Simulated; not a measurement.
```
CELL_PARAMETERS angstrom
5.74954 0.00000 0.00000
-2.87477 4.97925 0.00000
0.00000 0.00000 6.31703
ATOMIC_POSITIONS crystal
Ti 0.49982 0.00035 0.00000
Ti 0.99965 0.50053 0.33333
Ti 0.49947 0.50018 0.66667
O 0.57376 0.78707 0.83359
O 0.78704 0.21363 0.16641
O 0.21226 0.42624 0.50026
O 0.78637 0.57446 0.49974
O 0.21293 0.78774 0.16692
O 0.42554 0.21296 0.83308
```

Space group P6₄22; a structure from a database of computed crystals, not necessarily the ambient phase.

These are results of Kohn-Sham DFT of a periodic cell, PBE, built-in PAW, not measurements.

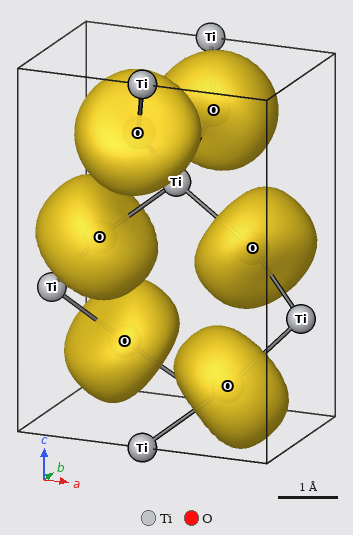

TiO₂. Isosurface of the ELF at 0.6 (yellow), seen slightly off an axis. Only the valence region is drawn (cores and ρ < 0.01 e/Å³ removed). Sticks mark near contacts.

In a PAW calculation such maps are meaningful between the atoms, not at the nuclei.

Identify the bonds, lone pairs and shells in this picture.

At this value the surface marks out six regions wrapped around O (the valence shell of each), counted in one cell of 9 atoms. Regions shared between cells count once.

Values along the shortest contacts:
Ti–O (1.82 Å): the ELF peaks at about 0.80 in the valence shell of O, 0.6 Å from its nucleus, and is about 0.25 at the midpoint (no localised pair shows between them).

Does the calculation make it a metal, or give it a gap?

It is gapped, with a Kohn–Sham gap of 3.4 eV on the k-point mesh (the band edges may lie off the mesh, which would make the gap smaller).

Cost: a run of the PBE cell relaxation behind this (9 atoms in its input) took 64 s (wall time) on 4 threads of Arm Neoverse V1, with a peak memory of 0.55 GiB. Command: `dft run input.yaml --threads 4 --pin off --max-ram 11264MiB --backend cpu --events-out ev --progress --plain --runs-dir out`. The host was shared with other jobs. The program was a development build.
